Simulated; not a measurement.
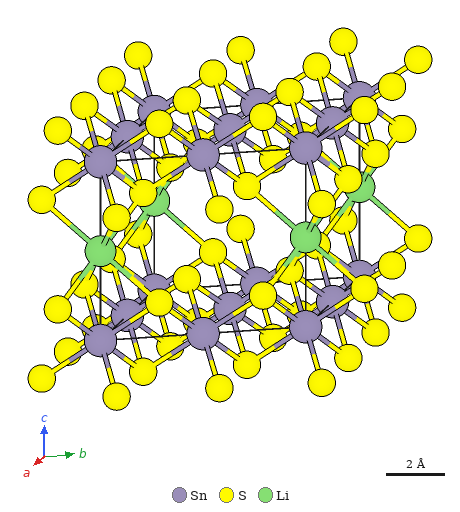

Starting structure of solid LiSn$_{4}$S$_{8}$ (set up in P-3m1). The picture is a ball-and-stick view of the cell of the calculation, seen slightly off an axis.

Case: 1 Li put on empty site 1 of 4 host cells, relaxed.

Theory: DFT r2SCAN, scalar-relativistic, plane waves, PAW.

Input file:
```yaml
crystal:
  lattice:
    - [7.3994470424, 0.0, 0.0]
    - [-3.6997235212, 6.4081091127, 0.0]
    - [0.0, 0.0, 6.4090394877]
  atoms:
    - { symbol: Sn, position: [0.0, 0.0, 0.0] }
    - { symbol: Sn, position: [0.0, 0.5, 0.0] }
    - { symbol: Sn, position: [0.5, 0.0, 0.0] }
    - { symbol: Sn, position: [0.5, 0.5, 0.0] }
    - { symbol: S, position: [0.1647430863, 0.3294861726, 0.2335569801] }
    - { symbol: S, position: [0.1647430863, 0.8352569137, 0.2335569801] }
    - { symbol: S, position: [0.6666666667, 0.3333333333, 0.2239293076] }
    - { symbol: S, position: [0.6705138274, 0.8352569137, 0.2335569801] }
    - { symbol: S, position: [0.3294861726, 0.1647430863, 0.7664430199] }
    - { symbol: S, position: [0.3333333333, 0.6666666667, 0.7760706924] }
    - { symbol: S, position: [0.8352569137, 0.1647430863, 0.7664430199] }
    - { symbol: S, position: [0.8352569137, 0.6705138274, 0.7664430199] }
    - { symbol: Li, position: [0.0, 0.0, 0.5] }
basis:
  ecutwfc: 500
kpoints:
  mp_grid: { grid: [6, 6, 6] }
hamiltonian:
  xc: r2scan
scf:
  occupations: { method: gaussian, width: 0.1 }
output:
  forces: true
  stress: true
  eigenvalues: true
relax:
  adjacent_minimum: "off"
  f_tol: 0.025
  max_steps: 70
  cell: { stress_tol: 0.12 }
```

Command:
```bash
dft run input.yaml --threads 2 --pin off --max-ram 5120MiB --backend cpu --events-out ev --progress --plain --runs-dir out
```

Q: What does the optimiser find from here?

A: The largest moves relative to the cell, 0.011 Å, are those of S5, S6, S8, S9, S11 and S12. S9 goes along [−2 −1 2]. Sn and Li stay in place. Cell: a = b 7.399 → 7.394 Å (−0.1 %), c 6.409 → 6.453 Å (+0.7 %). Volume +0.5 %. Some distances before and after: Sn1–S11 2.588 → 2.582 Å, S11–Li13 2.716 → 2.721 Å. The space group stays P-3m1 (No. 164). The energy falls by 0.2 meV per atom in 2 accepted moves (3 points after the start). Largest force component: 0.05 eV/Å at the start, 0.0073 eV/Å at the end. Pressure: 0.08 GPa at the start and 0.01 GPa at the end. At 1 point the geometry stayed and the basis and grid were re-selected for the new cell (energy shift of less than 0.05 meV per atom at most each time).

Cost: the r2SCAN cell relaxation behind this (13 atoms in its input) needed 3 min of wall time on 2 threads of Arm Neoverse V2, with a peak memory of 1.5 GiB. The machine was shared, and the program was a development build.
